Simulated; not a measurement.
## Energy of TaTi along a strain of the cell

System: TaTi (2 atoms in the cell).
Method: Kohn-Sham DFT of a periodic cell, PBEsol, all-electron LAPW, scalar-relativistic, no spin polarisation.

The 5 runs differ only in the geometry, by a strain of the cell at fixed fractional positions. Against run 3, the strain is εxx = η and εyy = η. The structure derives from a Materials Project entry.

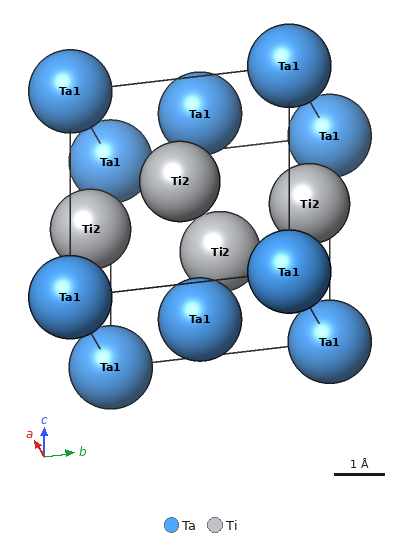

Figure 1. The structure of run 3 (spheres-only view of the cell 2 times as large as that of the calculation, set on its symmetry axes, seen at an oblique angle; atoms are numbered from 1 in the order of the input).

## Input of run 3
```yaml
crystal:
  lattice:
    - [1.632875675, -2.29749265, 0.0]
    - [1.632875675, 2.29749265, 0.0]
    - [0.0, 0.0, 4.68412869]
  atoms:
    - { symbol: Ta, position: [0.0, 0.0, 0.0] }
    - { symbol: Ti, position: [0.5, 0.5, 0.5] }
kpoints:
  mp_grid: { grid: [10, 10, 6] }
scf:
  occupations: { method: fermi_dirac, width: 0.05 }
hamiltonian:
  xc: pbesol
  pseudopotentials: { kind: all_electron, lapw: { basis_error: 0.001 } }
output:
  forces: true
  stress: true
  eigenvalues: true
```

Command:
```bash
dft run input.yaml --threads 1 --pin off --max-ram 3072MiB --backend cpu --events-out ev --progress --plain --runs-dir out
```

Run 4 differs from it as follows:
```diff
-    - [1.632875675, -2.29749265, 0.0]
-    - [1.632875675, 2.29749265, 0.0]
+    - [1.6655331885, -2.343442503, 0.0]
+    - [1.6655331885, 2.343442503, 0.0]
```

## Results, with one run withheld

| run | strain parameter η (%) | free energy per atom, from the lowest run given (meV) | pressure (GPa) |
| --- | --- | --- | --- |
| 1 | −4.0000 | 30.27 | 9.09 |
| 2 | −2.0000 | 0.00 | 1.79 |
| 3 | 0.0000 | 2.31 | −4.39 |
| 4 | 2.0000 | ? | ? |
| 5 | 4.0000 | 89.81 | −14.22 |

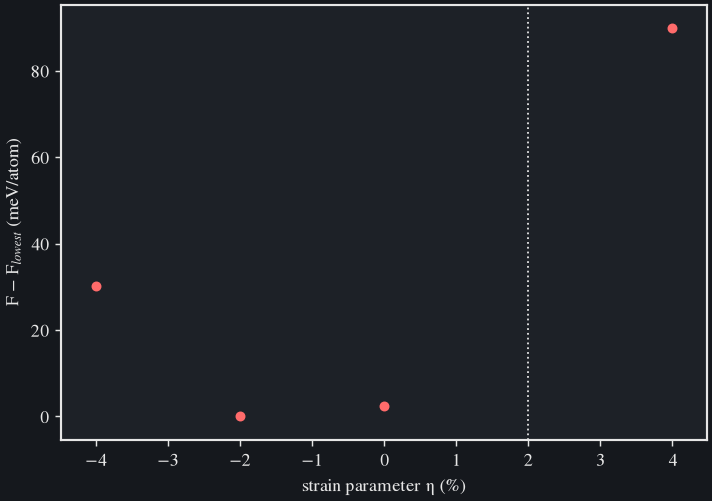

Figure 2. Free energy per atom of the runs given; the dotted line marks run 4.

Fit the runs given and predict run 4.

A quadratic polynomial in the coordinate, fitted to the 4 runs given, misses them by at most 1.08 meV per atom. With x = η + 0.5000, it reads F = −1.343 + 3.8597 x + 3.6503 x² (meV per atom). At run 4 it gives 31.12 meV per atom, and the run itself gives 33.34. The fit has its minimum at η = −1.0287 %. So low a polynomial doesn't follow these energies more closely.

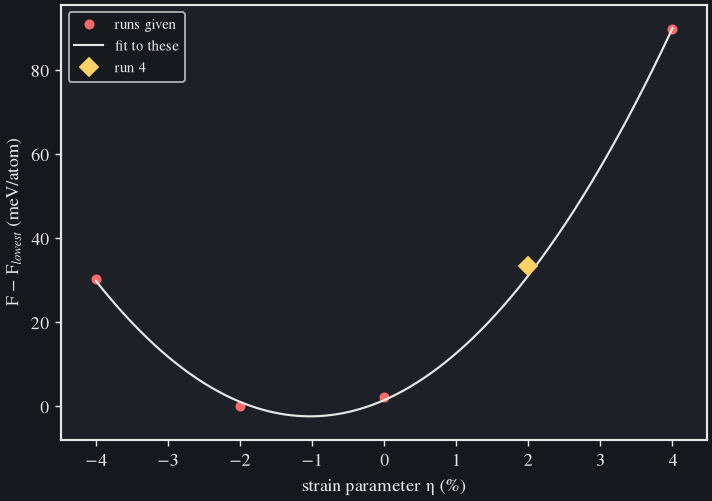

Figure 3. The fit and the withheld run.

## Output, shortened to warnings, some set-up lines, iterations and results (run 4)
```
Basis set: ecut = 258.15884256106733 eV, 355 PW (Γ), exchange–correlation at level 2
Symmetry: 8 space group operations
k-points: 124 of 600
Initial density: superposition of atomic densities (chi_scale 0.1, normalization cell, long waves kept (reshape's long-wave potential 0.00 eV rms))
[...]
SCF iter   1: F=—  HF=-447651.136116 eV  |F-HF|=—  |Δ(HF+E_count)|=         —  Δρ=2.52e-2  dr2=1.70e-1  ethr=3.44e-4  ⟨swp⟩=2.7  Hψ=23975  notcnv=0
SCF iter   2: F=—  HF=-447650.884551 eV  |F-HF|=—  |Δ(HF+E_count)|=   2.52e-1  Δρ=2.54e-2  dr2=8.79e-1  ethr=3.44e-4  ⟨swp⟩=3.0  Hψ=12159  notcnv=0
SCF iter   3: F=—  HF=-447650.831407 eV  |F-HF|=—  |Δ(HF+E_count)|=   5.31e-2  Δρ=1.68e-2  dr2=2.96e-1  ethr=3.44e-4  ⟨swp⟩=2.2  Hψ=11928  notcnv=0
SCF iter   4: F=—  HF=-447650.782063 eV  |F-HF|=—  |Δ(HF+E_count)|=   4.93e-2  Δρ=8.97e-3  dr2=5.18e-2  ethr=3.44e-4  ⟨swp⟩=2.0  Hψ=11014  notcnv=0
SCF iter   5: F=—  HF=-447650.771387 eV  |F-HF|=—  |Δ(HF+E_count)|=   1.07e-2  Δρ=4.65e-3  dr2=1.21e-2  ethr=1.06e-4  ⟨swp⟩=2.0  Hψ=11263  notcnv=0
SCF iter   6: F=—  HF=-447650.770233 eV  |F-HF|=—  |Δ(HF+E_count)|=         —  Δρ=1.85e-3  dr2=3.88e-3  ethr=2.46e-5  ⟨swp⟩=2.0  Hψ=11309  notcnv=0
SCF iter   7: F=—  HF=-447650.769982 eV  |F-HF|=—  |Δ(HF+E_count)|=   2.50e-4  Δρ=5.33e-4  dr2=2.31e-4  ethr=4.71e-7  ⟨swp⟩=2.0  Hψ=18883  notcnv=0
SCF iter   8: F=—  HF=-447650.769970 eV  |F-HF|=—  |Δ(HF+E_count)|=   1.21e-5  Δρ=1.40e-4  dr2=7.05e-6  ethr=4.71e-7  ⟨swp⟩=2.0  Hψ=11306  notcnv=0
SCF iter   9: F=—  HF=-447650.769970 eV  |F-HF|=—  |Δ(HF+E_count)|=   3.36e-7  Δρ=5.15e-5  dr2=2.67e-6  ethr=1.44e-8  ⟨swp⟩=2.0  Hψ=11306  notcnv=0
SCF iter  10: F=—  HF=-447650.769970 eV  |F-HF|=—  |Δ(HF+E_count)|=   1.69e-7  Δρ=2.01e-5  dr2=5.59e-7  ethr=5.44e-9  ⟨swp⟩=2.0  Hψ=11306  notcnv=0
SCF iter  11: F=-447650.769970 eV  HF=-447650.769970 eV  |F-HF|=5.24e-9  |Δ(HF+E_count)|=   5.96e-8  Δρ=2.82e-6  dr2=2.30e-9  ethr=1.14e-9  ⟨swp⟩=2.0  Hψ=11306  notcnv=0
SCF 1 converged in 11 iterations: F = -447650.769970 eV  dr2 = 2.30e-9
SCF converged after 11 iterations
Free energy (F): -447650.769970 eV
Harris-Foulkes:  -447650.769970 eV  (|F-HF|=5.24e-9)
Internal energy: -447650.736344 eV  (E = F + TS)
E sigma→0 (E₀):  -447650.753157 eV
Entropy (-TS):   -0.033626 eV (-16.813 meV/atom)
Fermi energy:    18.402038 eV
--- Per-component energies (eV) ---
  E_band       = -2181.713691
  E_kinetic    = 497174.809286
  E_xc         = -9616.961357
  E_electrostatic = -935208.584273  (all electrons and nuclei)
  E_smearing   = -0.033626  (= −TS)
  E_closure    = 0.000000  (closes the sum)
  E_atoms      = -447633.264504  (free atoms, spherical and without spin; not in F)
  Σ components = -447650.769970   (vs F -447650.769970, Δ=0.00e0)
  Basis errors (estimates in eV, not in F): energy 1.6e-4 per atom: plane waves 1.3e-4 (6.7e-5 summed), levels above the bands 3.7e-32, relativity 2.4e-8, radial functions 2.8e-5, core shells 1.1e-6; eigenvalues (radial functions only) 1.2e-6; not estimated: angular momenta, meshes, grids; target …
--- Forces (eV/Å), atoms counted from 1 ---
  atom   1  Ta    -0.00000000     0.00000000     0.00000000
  atom   2  Ti    -0.00000000    -0.00000000     0.00000000
  max |Σ_I F_I| component: 3.94e-31 eV/Å
--- Stress (GPa, compression-positive) ---
      -10.053126       0.000000       0.000000
        0.000000      -9.743074      -0.000000
        0.000000      -0.000000      -9.316286
  P = ⅓ Tr σ = -9.7042 GPa (-97.042 kbar)
```

Notes: Spin–orbit coupling is left out, which matters for Ta.

Cost: 5 timed runs behind this (PBEsol single point; inputs of 2 atoms) needed 87 s to 1.9 min of wall time each (median 1.7 min), on one thread of Intel Xeon at 2.5 GHz (Skylake/Cascade Lake). The hosts were shared, so the times are rough. The program was a development build.
